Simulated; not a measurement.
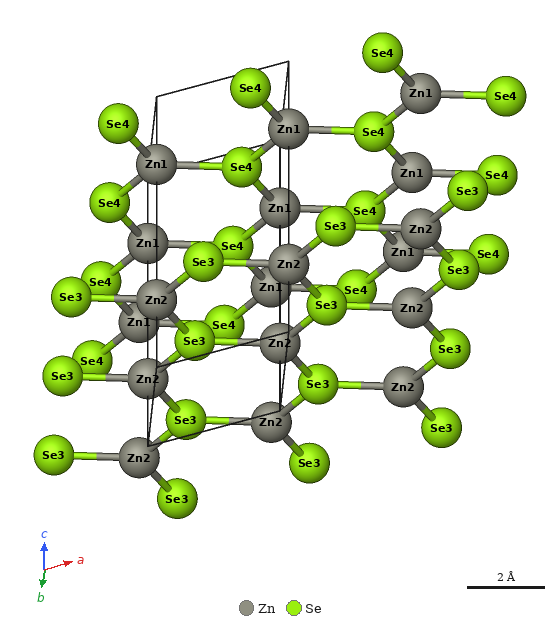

The starting point is a symmetric starting cell of ZnSe (made from another compound by putting Se in place of O). The picture is a ball-and-stick view of the cell of the calculation, repeated 2 × 2 × 1 with one cell outlined, seen from a free direction.

Computed with an electronic-structure code, DFT PBE, scalar-relativistic, plane waves, PAW. Settings: plane-wave cutoff 420 eV; k-point mesh 9 × 9 × 4; occupations gaussian; smearing width 0.02 eV; no spin polarisation.

Change: All lengths are scaled by −2.2 % (volume −6.5 %), the atoms keeping their fractional coordinates. No relaxation follows. The starting cell wasn't computed here and needn't be at equilibrium, so pressure and forces aren't due to the change alone.

The input:
```yaml
crystal:
  lattice:
    - [3.7694297863, 0.0, 0.0]
    - [-1.8847148931, 3.2644219527, 0.0]
    - [0.0, 0.0, 8.1745640138]
  atoms:
    - { symbol: Zn, position: [0.0, 0.0, 0.75] }
    - { symbol: Zn, position: [0.0, 0.0, 0.25] }
    - { symbol: Se, position: [0.33333333, 0.66666667, 0.25] }
    - { symbol: Se, position: [0.66666667, 0.33333333, 0.75] }
basis:
  ecutwfc: 420
kpoints:
  mp_grid: { grid: [9, 9, 4] }
hamiltonian:
  xc: pbe
scf:
  occupations: { method: gaussian, width: 0.02 }
output:
  forces: true
  stress: true
  eigenvalues: true
  populations: true
```

Command:
```bash
dft run input.yaml --threads 1 --pin off --max-ram 1331MiB --backend cpu --events-out ev --progress --plain --runs-dir out
```

### Predict the response.

The pressure is 17.0 GPa (not all of it need come from the change, since the unchanged cell can be under pressure at this level too). The principal stresses (compression positive) are 0.5 GPa along c and 25.2 GPa across it. All forces vanish by symmetry. Near-neighbour distances before and after: Se–Zn 2.225 → 2.176 Å. The space group stays P6_3/mmc (No. 194).

Drawn alike, the variant:

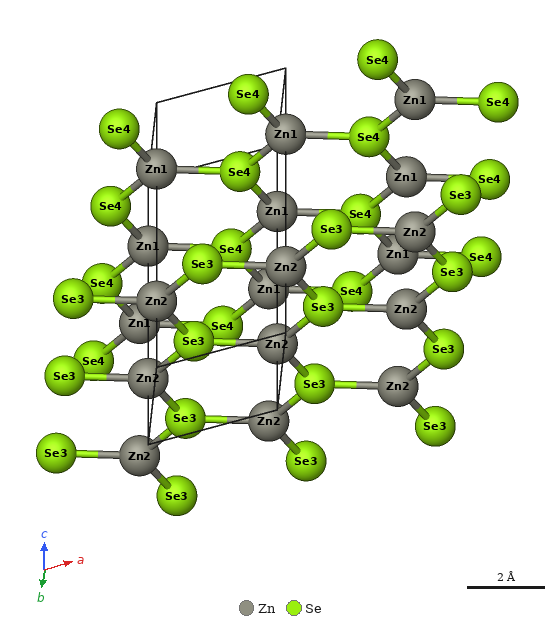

Timing: the PBE single point behind this (4 atoms in its input) took 15 s of wall time on one thread (processor not recorded). The program was a development build.
